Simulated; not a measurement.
A periodic structure is given below.

```
P As Ga
1.0
     3.92216    0.00000    0.00000
     0.00000    6.79693    0.00000
     0.00000    0.00000   25.42528
P As Ga
4 4 8
Cartesian
  0.0000 0.8514 8.4776
  1.9611 5.4855 10.7571
  0.0000 4.2122 13.8398
  1.9611 3.0137 17.1154
  1.9611 4.2810 7.0020
  0.0000 1.9130 10.6502
  1.9611 0.8719 14.0526
  0.0000 6.6639 17.2551
  0.0000 3.1287 7.8100
  1.9611 6.2187 8.5269
  1.9611 0.8311 11.6725
  0.0000 4.3746 11.4745
  0.0000 6.4158 14.7755
  1.9611 3.2068 14.7780
  1.9611 5.2693 17.3710
  0.0000 2.2142 18.4233
```

**Say what kind of structure these coordinates give.**

The compound is Ga₂AsP. It has 16 atoms to the cell (8 Ga, 4 As, 4 P). Numbers of contacts at bonding distance: Ga 3 to 4 (mean 3.6), As 3 to 4 (mean 3.8) and P 4.

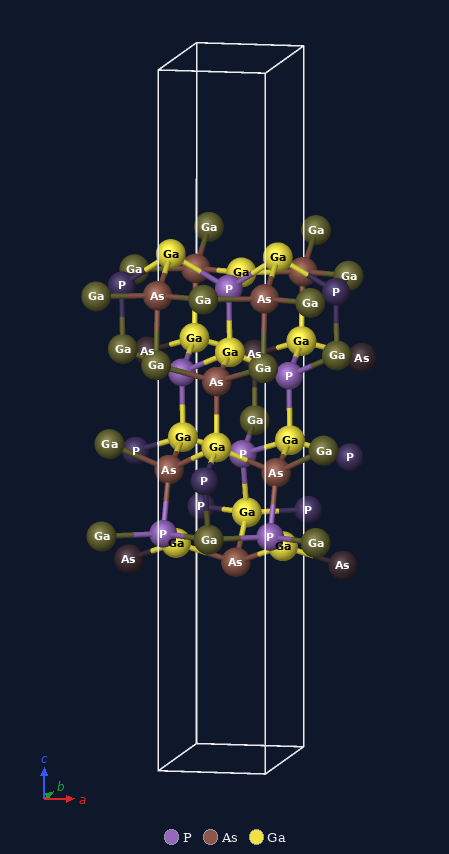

Crystal structure, ball-and-stick style, seen slightly off an axis. The simulation cell is outlined; an atom on or near a face, edge or corner is repeated at each equivalent position. Atoms of adjacent cells appear where they bond to atoms in the box, in fainter colours. Colours: gallium yellow, arsenic brown, phosphorus purple.

Its origin is a structure based on an entry of the Materials Project, from which, or from its relaxed cell, a slab was cut. The atoms were relaxed in a fixed cell with the program, DFT PBEsol, scalar-relativistic, plane waves, PAW.

The PBEsol relaxation behind this (16 atoms in its input) took 27 min of wall time on 2 threads of Intel Xeon at 2.7 GHz, with a peak memory of 1.6 GiB. Launch command: `dft run input.yaml --threads 2 --pin off --max-ram 5120MiB --backend cpu --events-out ev --progress --plain --runs-dir out`. The host was shared, so the time is rough. The program was a development build.
